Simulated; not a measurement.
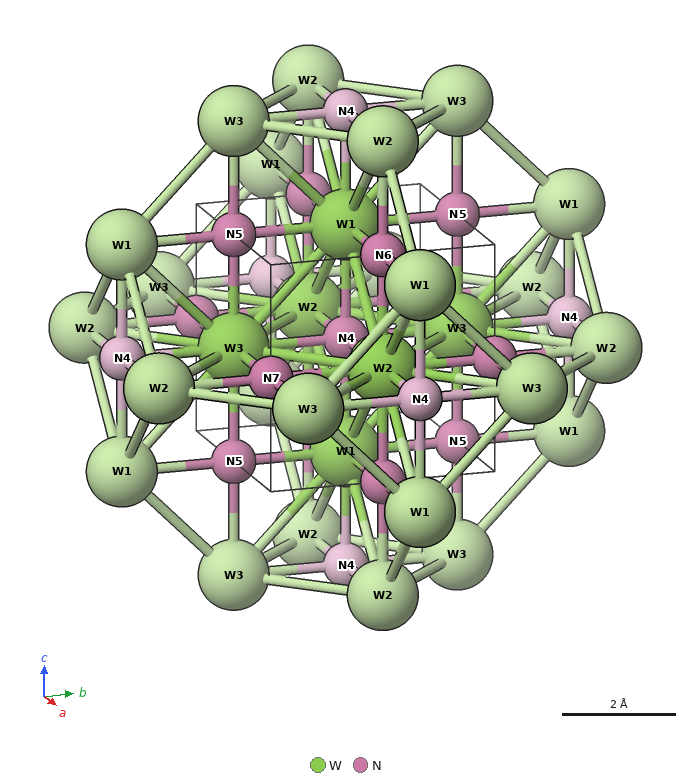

The structure as given in the input (ball-and-stick view of the cell of the calculation, seen slightly off an axis; neighbours outside the cell are drawn fainter; atoms are numbered from 1 in the order of the input).

Geometry relaxation, with input and output: W3N4 (part 1 of 2)

The run: geometry relaxation of W3N4 (7 atoms in the cell). Method and program: DFT, PBE, plane waves, PAW, no spin polarisation.

The structure derives from an entry of the Crystallography Open Database. Some settings of this run were made unusual or wrong on purpose. Figures and captions count atoms from 1; the log counts them from 0 in places.

## What the program printed
```
The last accepted step is kept in [file] (removed where the run ends without a failure and the disk answers)
band count auto-derived: 46 (N_el = 62.0; filled up to band 31; 38 by the electrons, moments and atoms)
Engine: dft, x86_64-unknown-linux-gnu
Pseudopotentials: kind: paw
Pseudopotential: W, paw, valence charge 14, recommended cutoff 420 eV (normal), W.paw
Pseudopotential: N, paw, valence charge 5, recommended cutoff 420 eV (normal), N.paw
Functional definition: PBE
  parameter kappa = 0.804
  parameter beta = 0.06672455060314922
  exchange = pbe_x(kappa = kappa, mu = beta*pi^2/3)
  correlation = pbe_c(beta = beta)
Crystal: 7 atoms, lattice volume = 72.851 Å³
Basis set: ecut = 420 eV, 1365 PW (Γ), exchange–correlation on 60×60×60 points (8 copies of the dense FFT grid, shifted against one another)
Bands: 46, of which v1, the nominal top of the filled ones, is band 31 counted from 1 (30 counted from 0)
Symmetry: 48 space group operations
Space group: Pm-3m (ITA 221), of the structure as read, at distance tolerance 4.2e-5 Å
k-points: 35 of 512
Non-local potential: W, projectors of the file, l = 0: 3, l = 1: 2, l = 2: 2, l = 3: 1
Non-local potential: N, projectors of the file, l = 0: 2, l = 1: 2, l = 2: 1
PAW form: soft (Blöchl's): semilocal exchange-correlation on the pseudo side does not see the compensation charge
PAW one-centre angular grid: W, 590 points (default); XC on 64 Gauss nodes
PAW one-centre angular grid: N, 110 points (default); XC on 64 Gauss nodes
Initial density: superposition of atomic densities (neutral atoms: chi_scale 0, normalization atom), corrected by the library's trained network
Initial wavefunctions: pseudopotential atomic-orbital guess
Functional: x = pbe(κ = 0.804, μ = 0.2195149727645171), c = pbe(β = 0.06672455060314922)
SCF iter   1: F=—  HF=-32693.842053 eV  |F-HF|=—  |Δ(HF+E_count)|=         —  Δρ=1.05e-2  dr2=9.16e-2  ethr=1.77e-3  ⟨swp⟩=5.6  Hψ=6274  notcnv=0
preconditioner: auto → LDOS  [metal: Δε(μ)=0.040 eV  Ē_g=12.095 eV  σ=2.000 eV  W_gap=0.01  n_scr=26 (ndim 8)  ℏωp=26.8 eV  f_vac=0.017  D(μ)=3.13/eV (n_scr^D=26)  β→1.0]
SCF iter   2: F=—  HF=-32693.821359 eV  |F-HF|=—  |Δ(HF+E_count)|=   2.07e-2  Δρ=3.69e-3  dr2=8.18e-3  ethr=1.48e-4  ⟨swp⟩=2.1  Hψ=2823  notcnv=0
SCF iter   3: F=—  HF=-32693.819271 eV  |F-HF|=—  |Δ(HF+E_count)|=   2.09e-3  Δρ=5.70e-4  dr2=2.29e-4  ethr=1.32e-5  ⟨swp⟩=2.1  Hψ=2646  notcnv=0
SCF iter   4: F=—  HF=-32693.819256 eV  |F-HF|=—  |Δ(HF+E_count)|=   1.58e-5  Δρ=1.19e-4  dr2=7.19e-6  ethr=3.69e-7  ⟨swp⟩=2.3  Hψ=2541  notcnv=0
SCF iter   5: F=—  HF=-32693.819862 eV  |F-HF|=—  |Δ(HF+E_count)|=   6.06e-4  Δρ=2.25e-5  dr2=1.57e-7  ethr=1.16e-8  ⟨swp⟩=2.5  Hψ=3275  notcnv=0
SCF iter   6: F=-32693.819862 eV  HF=-32693.819862 eV  |F-HF|=4.53e-9  |Δ(HF+E_count)|=   1.51e-7  Δρ=4.09e-6  dr2=8.73e-9  ethr=1.61e-10  ⟨swp⟩=7.3  Hψ=6492  notcnv=0
SCF 1 converged in 6 iterations: F = -32693.819862 eV  dr2 = 8.73e-9
  greatest PAW one-centre occupation: 0.999 electrons in one spin orbital (limit 2), on the W atom at site 1 (counted from 0), in its partial waves of l = 0
relax step   1: F+E_penalty+E_count = -32693.81986202 eV  Δ(F+E_penalty+E_count) = +0.000e0 eV  max|allowed force component| = 2.930e-29 eV/Å  Δτ_max = 0.0000 Å  P = +20.270 GPa  Ω = 72.851 Å³  (6 SCF iters, dr2 threshold 1.00e-7 eV, accepted)
Crystal: 7 atoms, lattice volume = 77.101 Å³
Basis set: ecut = 420 eV, 1503 PW (Γ), exchange–correlation on 60×60×60 points (8 copies of the dense FFT grid, shifted against one another)
Initial density: handed on by an earlier stage of this run
Initial wavefunctions: those handed on with the density
iter 1 solved again at ethr=2.49e-4 eV; its pass at ethr=3.10e-3 eV (dr2=1.54e-1 eV) is discarded
SCF iter   1: F=—  HF=-32694.105660 eV  |F-HF|=—  |Δ(HF+E_count)|=         —  Δρ=1.38e-2  dr2=1.58e-1  ethr=2.49e-4  ⟨swp⟩=1.6  Hψ=6741  notcnv=0
preconditioner: auto → LDOS  [metal: Δε(μ)=0.027 eV  Ē_g=11.517 eV  σ=2.000 eV  W_gap=0.01  n_scr=26 (ndim 8)  ℏωp=26.1 eV  f_vac=0.024  D(μ)=3.38/eV (n_scr^D=26)  β→1.0]
SCF iter   2: F=—  HF=-32694.076713 eV  |F-HF|=—  |Δ(HF+E_count)|=   2.89e-2  Δρ=7.15e-3  dr2=2.96e-2  ethr=2.49e-4  ⟨swp⟩=2.0  Hψ=2275  notcnv=0
SCF iter   3: F=—  HF=-32694.070687 eV  |F-HF|=—  |Δ(HF+E_count)|=   6.03e-3  Δρ=5.25e-4  dr2=1.85e-4  ethr=4.77e-5  ⟨swp⟩=2.0  Hψ=2140  notcnv=0
SCF iter   4: F=—  HF=-32694.071187 eV  |F-HF|=—  |Δ(HF+E_count)|=   5.00e-4  Δρ=9.94e-5  dr2=4.40e-6  ethr=2.98e-7  ⟨swp⟩=2.2  Hψ=2550  notcnv=0
SCF iter   5: F=-32694.071187 eV  HF=-32694.071187 eV  |F-HF|=2.61e-8  |Δ(HF+E_count)|=   3.19e-7  Δρ=1.66e-5  dr2=1.41e-7  ethr=1.13e-9  ⟨swp⟩=7.9  Hψ=7170  notcnv=0
SCF 2 converged in 5 iterations: F = -32694.071187 eV  dr2 = 1.41e-7
  greatest PAW one-centre occupation: 1.000 electrons in one spin orbital (limit 2), on the W atom at site 2 (counted from 0), in its partial waves of l = 0
relax step   2: F+E_penalty+E_count = -32694.07118670 eV  Δ(F+E_penalty+E_count) = -2.513e-1 eV  max|allowed force component| = 6.224e-30 eV/Å  Δτ_max = 0.0000 Å  P = +0.751 GPa  Ω = 77.101 Å³  energy of the carried Pulay correction = -1.421e-2 eV  (5 SCF iters, dr2 threshold 7.00e-7 eV, accepted)
Crystal: 7 atoms, lattice volume = 76.586 Å³
iter 1 solved again at ethr=3.49e-6 eV; its pass at ethr=3.10e-3 eV (dr2=2.16e-3 eV) is discarded
SCF iter   1: F=—  HF=-32694.067087 eV  |F-HF|=—  |Δ(HF+E_count)|=         —  Δρ=1.53e-3  dr2=1.93e-3  ethr=3.49e-6  ⟨swp⟩=2.1  Hψ=6170  notcnv=0
preconditioner: auto → LDOS  [metal: Δε(μ)=0.074 eV  Ē_g=11.642 eV  σ=2.000 eV  W_gap=0.02  n_scr=26 (ndim 8)  ℏωp=26.2 eV  f_vac=0.018  D(μ)=3.32/eV (n_scr^D=26)  β→1.0]
SCF iter   2: F=—  HF=-32694.066731 eV  |F-HF|=—  |Δ(HF+E_count)|=   3.56e-4  Δρ=8.09e-4  dr2=3.84e-4  ethr=3.11e-6  ⟨swp⟩=2.0  Hψ=2276  notcnv=0
SCF iter   3: F=—  HF=-32694.067169 eV  |F-HF|=—  |Δ(HF+E_count)|=   4.38e-4  Δρ=6.66e-5  dr2=3.19e-6  ethr=6.20e-7  ⟨swp⟩=2.0  Hψ=2111  notcnv=0
SCF iter   4: F=-32694.067169 eV  HF=-32694.067169 eV  |F-HF|=2.64e-8  |Δ(HF+E_count)|=   4.55e-8  Δρ=1.08e-5  dr2=5.46e-8  ethr=1.13e-9  ⟨swp⟩=7.1  Hψ=6922  notcnv=0
SCF 3 converged in 4 iterations: F = -32694.067169 eV  dr2 = 5.46e-8
relax step   3: F+E_penalty+E_count = -32694.06716864 eV  Δ(F+E_penalty+E_count) = +4.018e-3 eV  max|allowed force component| = 4.061e-29 eV/Å  Δτ_max = 0.0000 Å  P = +2.807 GPa  Ω = 76.586 Å³  energy of the carried Pulay correction = -1.253e-2 eV  (4 SCF iters, dr2 threshold 7.00e-7 eV, accepted)
Crystal: 7 atoms, lattice volume = 76.538 Å³
iter 1 solved again at ethr=2.89e-8 eV; its pass at ethr=3.10e-3 eV (dr2=1.79e-5 eV) is discarded
SCF iter   1: F=—  HF=-32694.065946 eV  |F-HF|=—  |Δ(HF+E_count)|=         —  Δρ=1.40e-4  dr2=1.59e-5  ethr=2.89e-8  ⟨swp⟩=2.1  Hψ=6172  notcnv=0
preconditioner: auto → LDOS  [metal: Δε(μ)=0.074 eV  Ē_g=11.644 eV  σ=2.000 eV  W_gap=0.02  n_scr=26 (ndim 8)  ℏωp=26.2 eV  f_vac=0.021  D(μ)=3.32/eV (n_scr^D=26)  β→1.0]
SCF iter   2: F=—  HF=-32694.066457 eV  |F-HF|=—  |Δ(HF+E_count)|=   5.10e-4  Δρ=6.64e-5  dr2=2.22e-6  ethr=2.57e-8  ⟨swp⟩=2.0  Hψ=2313  notcnv=0
SCF iter   3: F=-32694.066456 eV  HF=-32694.066456 eV  |F-HF|=3.29e-8  |Δ(HF+E_count)|=   3.87e-7  Δρ=9.14e-6  dr2=5.50e-8  ethr=1.50e-10  ⟨swp⟩=4.0  Hψ=6632  notcnv=0
SCF 4 converged in 3 iterations: F = -32694.066456 eV  dr2 = 5.50e-8
relax step   4: F+E_penalty+E_count = -32694.06645637 eV  Δ(F+E_penalty+E_count) = +7.123e-4 eV  max|allowed force component| = 4.087e-29 eV/Å  Δτ_max = 0.0000 Å  P = +3.002 GPa  Ω = 76.538 Å³  energy of the carried Pulay correction = -1.237e-2 eV  (3 SCF iters, dr2 threshold 9.30e-8 eV, accepted)
Initial wavefunctions: pseudopotential atomic-orbital guess (no wavefunctions were taken with the density)
iter 1 solved again at ethr=5.63e-8 eV; its pass at ethr=3.10e-3 eV (dr2=3.49e-5 eV) is discarded
SCF iter   1: F=—  HF=-32694.081433 eV  |F-HF|=—  |Δ(HF+E_count)|=         —  Δρ=4.12e-4  dr2=1.76e-5  ethr=5.63e-8  ⟨swp⟩=4.5  Hψ=11593  notcnv=0
SCF iter   2: F=—  HF=-32694.082225 eV  |F-HF|=—  |Δ(HF+E_count)|=   7.92e-4  Δρ=1.09e-4  dr2=6.92e-6  ethr=2.83e-8  ⟨swp⟩=2.7  Hψ=3410  notcnv=0
SCF iter   3: F=—  HF=-32694.082219 eV  |F-HF|=—  |Δ(HF+E_count)|=   5.51e-6  Δρ=1.62e-5  dr2=1.03e-7  ethr=1.12e-8  ⟨swp⟩=2.0  Hψ=2147  notcnv=0
SCF iter   4: F=—  HF=-32694.082220 eV  |F-HF|=—  |Δ(HF+E_count)|=   2.97e-7  Δρ=2.06e-6  dr2=1.95e-9  ethr=1.66e-10  ⟨swp⟩=2.0  Hψ=2390  notcnv=0
SCF iter   5: F=-32694.082220 eV  HF=-32694.082220 eV  |F-HF|=2.91e-11  |Δ(HF+E_count)|=  6.51e-10  Δρ=3.86e-7  dr2=5.66e-11  ethr=1.00e-12  ⟨swp⟩=5.4  Hψ=6337  notcnv=0
SCF 5 converged in 5 iterations: F = -32694.082220 eV  dr2 = 5.66e-11
relax step   5: F+E_penalty+E_count = -32694.08221959 eV  Δ(F+E_penalty+E_count) = -1.576e-2 eV  max|allowed force component| = 8.647e-29 eV/Å  Δτ_max = 0.0000 Å  P = +3.302 GPa  Ω = 76.538 Å³  stress off target by 3.02e-1 GPa  SCF on the basis re-selected at this cell (its energy is not comparable with the rows above)  (5 SCF iters)
basis re-selected at this cell: Δ(F+E_penalty+E_count) = -1.576e-2 eV, ΔP = +0.300 GPa vs the last step (what re-selecting the basis moved, of the pressure what is left beyond the Pulay correction that the steps carried, after the strain that the cell walked since its last selection, with what the two solves' SCF thresholds leave and, on support functions, any second-order correction that the steps lacked; it is no measure of the basis error at this ecutwfc). This SCF's stress stands 3.02e-1 GPa from its target on what of the cell is left free (relax.cell.stress_tol is 8.00e-2 GPa) and its largest allowed force component is 8.65e-29 eV/Å (relax.f_tol is 8.00e-3 eV/Å): not within both, so this SCF does not close the relaxation
Crystal: 7 atoms, lattice volume = 76.612 Å³
iter 1 solved again at ethr=8.11e-8 eV; its pass at ethr=3.10e-3 eV (dr2=5.03e-5 eV) is discarded
SCF iter   1: F=—  HF=-32694.082910 eV  |F-HF|=—  |Δ(HF+E_count)|=         —  Δρ=2.34e-4  dr2=4.55e-5  ethr=8.11e-8  ⟨swp⟩=2.1  Hψ=6157  notcnv=0
preconditioner: auto → LDOS  [metal: Δε(μ)=0.074 eV  Ē_g=11.633 eV  σ=2.000 eV  W_gap=0.02  n_scr=26 (ndim 8)  ℏωp=26.2 eV  f_vac=0.021  D(μ)=3.33/eV (n_scr^D=26)  β→1.0]
SCF iter   2: F=—  HF=-32694.083431 eV  |F-HF|=—  |Δ(HF+E_count)|=   5.21e-4  Δρ=1.32e-4  dr2=1.07e-5  ethr=7.34e-8  ⟨swp⟩=2.0  Hψ=2285  notcnv=0
SCF iter   3: F=-32694.083429 eV  HF=-32694.083429 eV  |F-HF|=4.14e-9  |Δ(HF+E_count)|=   2.14e-6  Δρ=8.53e-6  dr2=3.42e-8  ethr=3.69e-10  ⟨swp⟩=4.2  Hψ=6608  notcnv=0
SCF 6 converged in 3 iterations: F = -32694.083429 eV  dr2 = 3.42e-8
  greatest PAW one-centre occupation: 1.000 electrons in one spin orbital (limit 2), on the W atom at site 1 (counted from 0), in its partial waves of l = 0
relax step   6: F+E_penalty+E_count = -32694.08342890 eV  Δ(F+E_penalty+E_count) = -1.209e-3 eV  max|allowed force component| = 1.833e-29 eV/Å  Δτ_max = 0.0000 Å  P = +3.005 GPa  Ω = 76.612 Å³  energy of the carried Pulay correction = -2.507e-4 eV  (3 SCF iters, dr2 threshold 2.28e-7 eV, accepted)
iter 1 solved again at ethr=3.84e-8 eV; its pass at ethr=3.10e-3 eV (dr2=2.38e-5 eV) is discarded
SCF iter   1: F=—  HF=-32694.083018 eV  |F-HF|=—  |Δ(HF+E_count)|=         —  Δρ=1.62e-5  dr2=1.92e-7  ethr=3.84e-8  ⟨swp⟩=4.7  Hψ=11798  notcnv=0
preconditioner: auto → LDOS  [metal: Δε(μ)=0.074 eV  Ē_g=11.633 eV  σ=2.000 eV  W_gap=0.02  n_scr=26 (ndim 8)  ℏωp=26.2 eV  f_vac=0.021  D(μ)=3.32/eV (n_scr^D=26)  β→1.0]
SCF iter   2: F=—  HF=-32694.083546 eV  |F-HF|=—  |Δ(HF+E_count)|=   5.28e-4  Δρ=1.94e-5  dr2=2.40e-7  ethr=3.10e-10  ⟨swp⟩=3.0  Hψ=3553  notcnv=0
SCF iter   3: F=—  HF=-32694.083546 eV  |F-HF|=—  |Δ(HF+E_count)|=   2.27e-8  Δρ=7.37e-6  dr2=2.58e-8  ethr=3.10e-10  ⟨swp⟩=1.3  Hψ=1706  notcnv=0
SCF iter   4: F=—  HF=-32694.083546 eV  |F-HF|=—  |Δ(HF+E_count)|=   2.81e-9  Δρ=1.11e-6  dr2=7.39e-10  ethr=4.17e-11  ⟨swp⟩=2.5  Hψ=2390  notcnv=0
SCF iter   5: F=-32694.083546 eV  HF=-32694.083546 eV  |F-HF|=2.55e-11  |Δ(HF+E_count)|=  1.13e-10  Δρ=2.60e-7  dr2=3.45e-11  ethr=1.00e-12  ⟨swp⟩=5.1  Hψ=5716  notcnv=0
SCF 7 converged in 5 iterations: F = -32694.083546 eV  dr2 = 3.45e-11
relax step   7: F+E_penalty+E_count = -32694.08354551 eV  Δ(F+E_penalty+E_count) = -1.166e-4 eV  max|allowed force component| = 6.076e-30 eV/Å  Δτ_max = 0.0000 Å  P = +3.006 GPa  Ω = 76.612 Å³  stress off target by 6.11e-3 GPa  SCF on the basis re-selected at this cell (its energy is not comparable with the rows above)  (5 SCF iters)
```

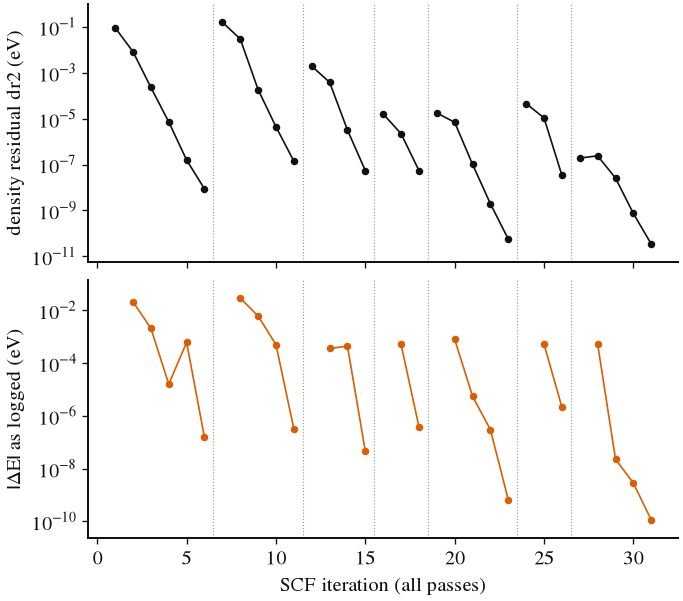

Convergence of the self-consistent field: density residual dr2 and size of the energy change against the SCF iteration. The dotted lines part the SCF passes of the relaxation: geometry steps, rejected trials and re-solves on a re-selected basis. The 7 passes take 3 to 6 iterations each, 31 in all.

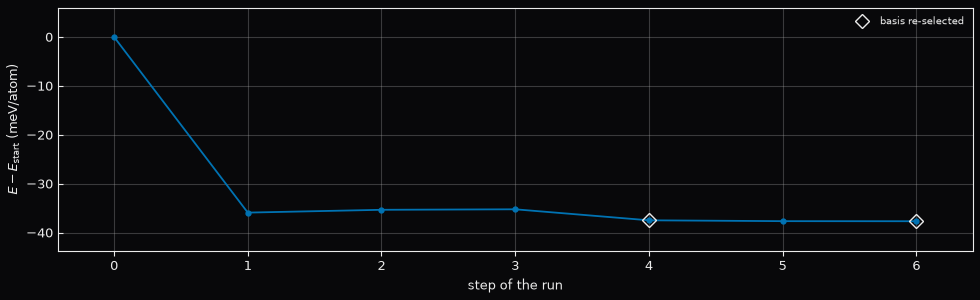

Progress of the relaxation, step by step (the first geometry is step 0 here and step 1 in the log).

Timing: the run behind this (7 atoms in its input) needed 31 s of wall time on 2 threads of Intel Xeon Platinum 8259CL (Skylake/Cascade Lake), with a peak memory of 0.48 GiB. Launch command: `dft run input.yaml --threads 2 --pin off --max-ram 5120MiB --backend cpu --events-out ev --progress --plain --runs-dir out`. The host was shared, so the time is rough. The program was a development build.
